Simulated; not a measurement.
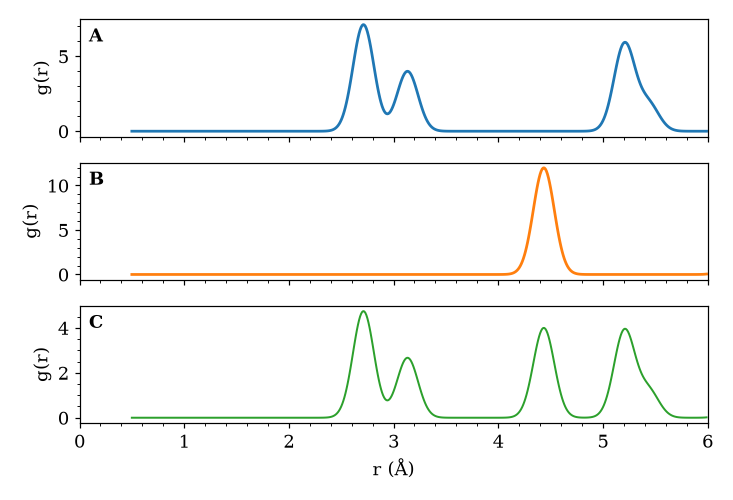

Element-resolved g(r), computed from the atomic positions of Ti3Si, each distance broadened by a Gaussian of σ = 0.10 Å. Basis of the simulation: the end point of a relaxation with DFT PBE, scalar-relativistic, plane waves, PAW.

```cif
data_structure
_symmetry_space_group_name_H-M 'Fm-3m'
_symmetry_Int_Tables_number 225
_cell_length_a 6.2822
_cell_length_b 6.2822
_cell_length_c 6.2822
_cell_angle_alpha 90.000
_cell_angle_beta 90.000
_cell_angle_gamma 90.000
_cell_volume 247.93
loop_
_atom_site_label
_atom_site_type_symbol
_atom_site_symmetry_multiplicity
_atom_site_Wyckoff_symbol
_atom_site_fract_x
_atom_site_fract_y
_atom_site_fract_z
_atom_site_occupancy
Ti1 Ti 8 c 0.25000 0.25000 0.75000 1
Ti2 Ti 4 b 0.50000 0.00000 0.00000 1
Si1 Si 4 a 0.00000 0.00000 0.00000 1
```

The panels are unlabelled. Name the pair for each.

Answer. panel A is Ti–Si (first distance 2.72 Å); panel B is Si–Si (first distance 4.44 Å); panel C is Ti–Ti (first distance 2.72 Å).

Tabulate the first and second shells, merging distances less than 0.12 Å apart and averaging over sites.

Answer.
| pair | first shell (Å) | neighbours in it | second shell (Å) | neighbours in the second |
| --- | --- | --- | --- | --- |
| Ti–Si | 2.72 | 2.67 Si per Ti | 3.14 | 2 |
| Si–Si | 4.44 | 12 Si per Si | beyond the range | – |
| Ti–Ti | 2.72 | 5.33 Ti per Ti | 3.14 | 4 |

Timing: the PBE cell relaxation behind this (4 atoms in its input) took 63 s on one thread (processor not recorded). Launch command: `dft run input.yaml --threads 1 --pin off --max-ram 2560MiB --backend cpu --events-out ev --progress --plain --runs-dir out`. The program was a development build.
